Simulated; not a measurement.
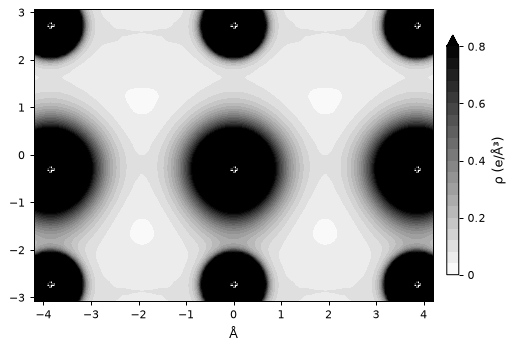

The valence pseudo-density on a plane through atoms (crosses mark nuclei in the plane).

Computed with DFT PBE, scalar-relativistic, plane waves, PAW.

Candidates:
A. MgSe, a = 3.85 Å, b = 3.85 Å, c = 5.45 Å, α = 90.00°, β = 90.00°, γ = 90.00°. Space group I4mm; changed on purpose from its base cell (atom 2 (Se) moved by (-0.300, +0.000) A along x and y); not relaxed (largest force 1.1 eV/Å); computed pressure about 5 GPa in this cell.
B. V, a = 3.15 Å, b = 3.15 Å, c = 3.27 Å, α = 90.00°, β = 90.00°, γ = 90.00°. Space group I4/mmm; changed on purpose from its base cell (strain +0.040 along x and y, +0.080 along z, atoms carried along); computed pressure about −23 GPa in this cell; computed without spin polarisation.

> Which system is this?

Candidate A: MgSe on the (100) plane of the conventional cell, which holds Mg and Se. Mg–Se (2.43 Å): the density is about 0.42 e/Å³ at the midpoint.

Of two timed runs behind this (PBE single point), the shorter needed 5.2 s of wall time and the longer 11 s, on one thread of Arm Neoverse V1. The hosts were shared, so the times are rough. The program was a development build.
